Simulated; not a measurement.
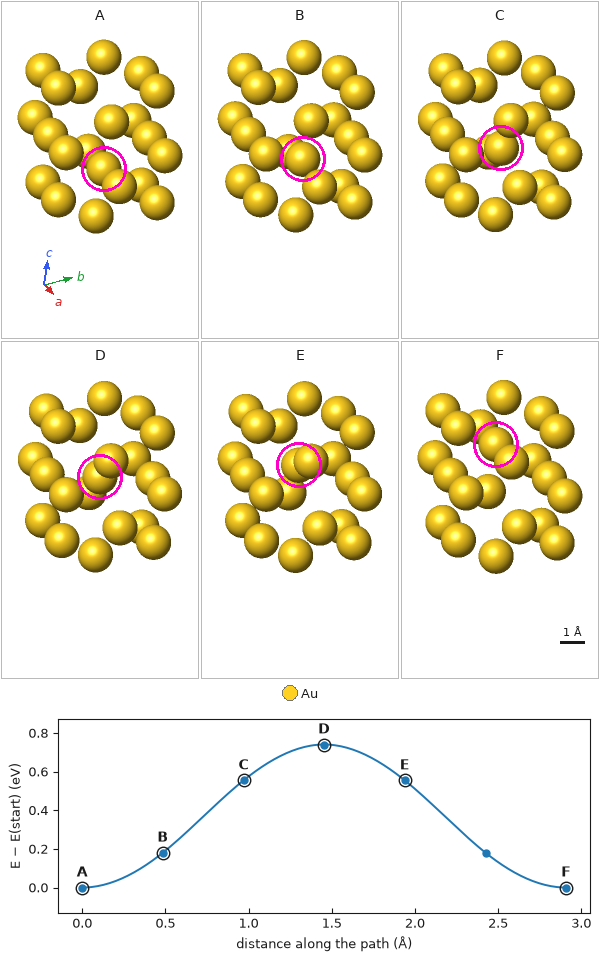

A nudged-elastic-band calculation for a defect cell of composition Au with an Au vacancy (7 atoms in the cell). Images are numbered from 0 (start) to 6 (end). Frames A to F are images 0, 1, 2, 3, 4, 6. The picture is a spheres-only view of the atoms within 4.4 Å of the middle of the path, seen slightly off an axis. The moving atom is ringed, with any periodic copies.

Level of theory: DFT, PAW plane waves, PBE.

Input
```yaml
crystal:
  lattice:
    - [0.0, 4.08073974, 4.08073974]
    - [4.08073974, 0.0, 4.08073974]
    - [4.08073974, 4.08073974, 0.0]
  atoms:
    - { symbol: Au, position: [0.00194531, -0.00143471, -0.00715839] }
    - { symbol: Au, position: [-0.00836721, 0.50527839, 0.00392344] }
    - { symbol: Au, position: [-0.00321543, 0.50066063, 0.5037787] }
    - { symbol: Au, position: [0.49633983, 0.00503406, 0.00621883] }
    - { symbol: Au, position: [0.50060166, -0.00296483, 0.50451359] }
    - { symbol: Au, position: [0.50753528, 0.48783749, 0.00587814] }
    - { symbol: Au, position: [0.49943254, 0.49175718, 0.50463889] }
kpoints:
  mp_grid: { grid: [3, 3, 3] }
magnetization:
  spin_polarized: false
scf:
  occupations: { method: fermi_dirac, width: 0.1 }
hamiltonian:
  pseudopotentials: { kind: paw }
  xc: pbe
basis:
  ecutwfc: 420
neb:
  images: 5
  relax_end_points: true
  climbing: true
  f_tol: 0.1
  max_iterations: 40
  order_check: false
  final_atoms:
    - { symbol: Au, position: [0.00194531, -0.00143471, -0.00715839] }
    - { symbol: Au, position: [-0.00836721, 0.50527839, 0.00392344] }
    - { symbol: Au, position: [-0.00321543, 0.50066063, 0.5037787] }
    - { symbol: Au, position: [0.00191631, 0.0025795, 0.4932463] }
    - { symbol: Au, position: [0.50060166, -0.00296483, 0.50451359] }
    - { symbol: Au, position: [0.50753528, 0.48783749, 0.00587814] }
    - { symbol: Au, position: [0.49943254, 0.49175718, 0.50463889] }
```

Command:
```bash
dft run input.yaml --threads 4 --pin off --max-ram 8192MiB --backend cpu --events-out ev --progress --plain --runs-dir out
```

Read off the barrier and say what moves.

It is a vacancy jump: a nearby atom moves into the empty site and leaves its own site empty. An Au atom travels furthest, 2.88 Å from end to end, along [−1 0 1], on a straight line. At the highest image its nearest neighbour (Au) is 2.72 Å away, against 2.89 Å at the start, and the surrounding atoms stand up to 0.24 Å off the mean of their end positions. The two ends have the same energy, and the highest point, image 3, lies 0.74 eV above the start. The band converged in 4 iterations. The largest component of the band force went from 1.9 to 0.05 eV/Å. The climbing image converged on the top of the path. Its curvatures weren't checked. The force threshold of 0.1 eV/Å is loose, so the barrier is approximate.

Limits of the set-up: the periodic images lie only 5.8 Å apart, so the values are limited by the cell's size.

The run took 2.5 min on 4 threads of Arm Neoverse V1 (shared host), peak memory 1.1 GiB.
